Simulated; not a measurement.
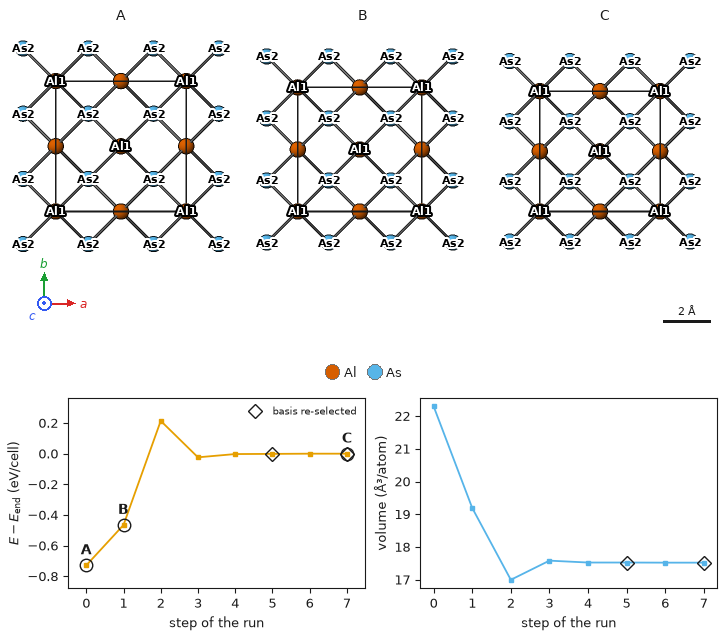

Frames of a relaxation of crystalline AlAs (set up in F-43m), marked on the history of the run. The picture is a ball-and-stick view of the conventional cell (4 times the calculation's cell), seen along the c axis. Lengths and directions refer to the drawn axes.

Case: relaxed at 30 GPa.

Level of theory: DFT LDA, scalar-relativistic, plane waves, PAW.

The input:
```yaml
crystal:
  lattice:
    - [0.0, 2.8145444728, 2.8145444728]
    - [2.8145444728, 0.0, 2.8145444728]
    - [2.8145444728, 2.8145444728, 0.0]
  atoms:
    - { symbol: Al, position: [0.0, 0.0, 0.0] }
    - { symbol: As, position: [0.75, 0.75, 0.75] }
basis:
  ecutwfc: 420
kpoints:
  mp_grid: { grid: [8, 8, 8] }
hamiltonian:
  xc: lda
scf:
  occupations: { method: fixed }
output:
  forces: true
  stress: true
  eigenvalues: true
relax:
  adjacent_minimum: "off"
  f_tol: 0.001
  max_steps: 60
  cell: { stress_tol: 0.02, p_target: 30.0 }
```

Launched with:
```bash
dft run input.yaml --threads 1 --pin off --max-ram 3072MiB --backend cpu --events-out ev --progress --plain --runs-dir out
```

**Describe the path.**

The atoms keep their places relative to the cell (all moves are under 0.005 Å). Cell: a = b = c 5.629 → 5.195 Å (−7.7 %). Volume −21.4 %. Near-neighbour distances that change, for instance: Al1–As2 2.437 → 2.249 Å. The space group stays F-43m (No. 216). Over 5 accepted moves (7 points after the start) the energy rises by 0.728 eV per cell of the calculation. With the target pressure of 30 GPa, the enthalpy E + pV changes by −1.060 eV per cell of the calculation. All forces vanish by symmetry, so only the cell relaxes. Pressure: 0.00 GPa at the start and 30.00 GPa at the end. The SCF was repeated twice at an unchanged geometry on a basis and grid sized afresh for the cell, which shifted the energy by 1.1 meV per cell of the calculation at most. From step 0 to 1: volume −13.9 %, energy +0.263 eV per cell of the calculation. From step 1 to 7: volume −8.7 %, energy +0.465 eV per cell of the calculation.

```
step  E − E(0), meV/atom  pressure, GPa  volume, Å³/atom                      note
   0                0.00           0.00           22.296                          
   1              131.68          15.54           19.191                          
   2              471.23          35.94           16.997                          
   3              352.32          29.39           17.583                          
   4              362.99          29.99           17.525                          
   5              363.53          29.96           17.525  same geometry, new basis
   6              364.21          30.00           17.522                          
   7              364.21          30.00           17.522  same geometry, new basis
```

Timing: the LDA cell relaxation behind this (2 atoms in its input) took 47 s (wall time) on one thread of Intel Xeon at 2.5 GHz (Skylake/Cascade Lake), with a peak memory of 0.32 GiB. The host was shared with other jobs. The program was a development build.
